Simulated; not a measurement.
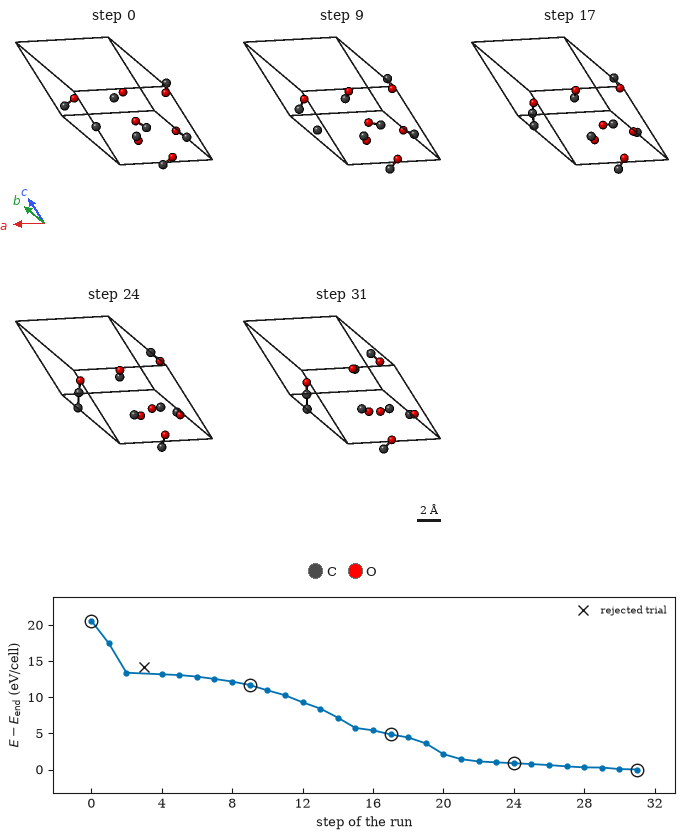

Frames of a relaxation of a defect cell of composition C$_{8}$O$_{7}$ (cell charge +2) (started half-way along a vacancy jump, in the symmetry of that start), marked on the history of the run. The picture is a ball-and-stick view of the cell of the calculation, reduced to other axes, seen from a free direction. Lengths and directions refer to the drawn axes.

Theory: DFT PBEsol, scalar-relativistic, plane waves, PAW. Settings: plane-wave cutoff 420 eV; k-point mesh 4 × 4 × 4; occupations gaussian; smearing width 0.05 eV; no spin polarisation; atoms relaxed in a fixed cell; force threshold 0.02 eV/Å; at most 60 steps.

Describe the path.

The run was cut off at its time limit before the relaxation converged, so the last structure is only a point on the way. Over 30 accepted moves (31 points after the start) the energy falls by 20.602 eV per cell of the calculation. The largest force component goes from 7.1 to 0.77 eV/Å. The line search rejected the trial step at point 3 of the run, counted from 0. The atom that moves furthest is a C atom (2.25 Å along [2 1 1]). Largest moves by element: C 2.25 Å, O 1.90 Å. The cell stays as it was. Near-neighbour distances that change, for instance: C–C 3.945 → 1.383 Å, C–C 3.945 → 1.480 Å, C–C 3.945 → 1.563 Å, C–O 1.904 → 1.149 Å. New near contacts form: C–C (3.95 → 1.38 Å), C–C (3.95 → 1.48 Å), C–C (3.95 → 1.56 Å), C–O (1.90 → 1.15 Å). The run took 17 min on 4 threads of Arm Neoverse V1, on a shared host, peak memory 1.1 GiB. From step 0 to 9: C atoms move most (0.74 Å), energy −8.910 eV per cell of the calculation. From step 9 to 17: a C atom moves most (1.17 Å), energy −6.837 eV per cell of the calculation. From step 17 to 24: a C atom moves most (0.76 Å), energy −3.980 eV per cell of the calculation. From step 24 to 31: C and O atoms move most (0.97 Å), energy −0.875 eV per cell of the calculation.

| step | E − E(0), meV/atom | largest force component, eV/Å | note |
| --- | --- | --- | --- |
| 0 | 0.00 | 7.0828 |  |
| 1 | -210.14 | 10.2007 |  |
| 2 | -481.19 | 4.2647 |  |
| 3 | -429.47 | 15.7001 | rejected |
| 4 | -495.27 | 1.7979 |  |
| 5 | -502.58 | 1.3363 |  |
| 6 | -516.74 | 1.9232 |  |
| 7 | -538.35 | 2.5357 |  |
| 8 | -562.19 | 3.0321 |  |
| 9 | -594.03 | 3.2962 |  |
| 10 | -643.18 | 2.5820 |  |
| 11 | -688.31 | 2.9935 |  |
| 12 | -753.50 | 2.4363 |  |
| 13 | -810.89 | 5.3748 |  |
| 14 | -894.49 | 3.1493 |  |
| 16 | -1011.99 | 4.9337 |  |
| 17 | -1049.81 | 2.4135 |  |
| 18 | -1077.78 | 2.6293 |  |
| 19 | -1132.37 | 2.9970 |  |
| 20 | -1231.59 | 2.8327 |  |
| 21 | -1278.08 | 5.2671 |  |
| 22 | -1299.08 | 1.2652 |  |
| 23 | -1307.61 | 1.5464 |  |
| 24 | -1315.15 | 1.5697 |  |
| 25 | -1323.12 | 1.3158 |  |
| 27 | -1344.69 | 1.2667 |  |
| 28 | -1353.98 | 2.2787 |  |
| 29 | -1355.53 | 2.7876 |  |
| 30 | -1369.37 | 1.1561 |  |
| 31 | -1373.49 | 0.7676 |  |

Limits of the set-up: the periodic images lie only 8.4 Å apart, so the values are limited by the cell's size; the cell is charged, on a uniform background, and energies carry no finite-size correction.
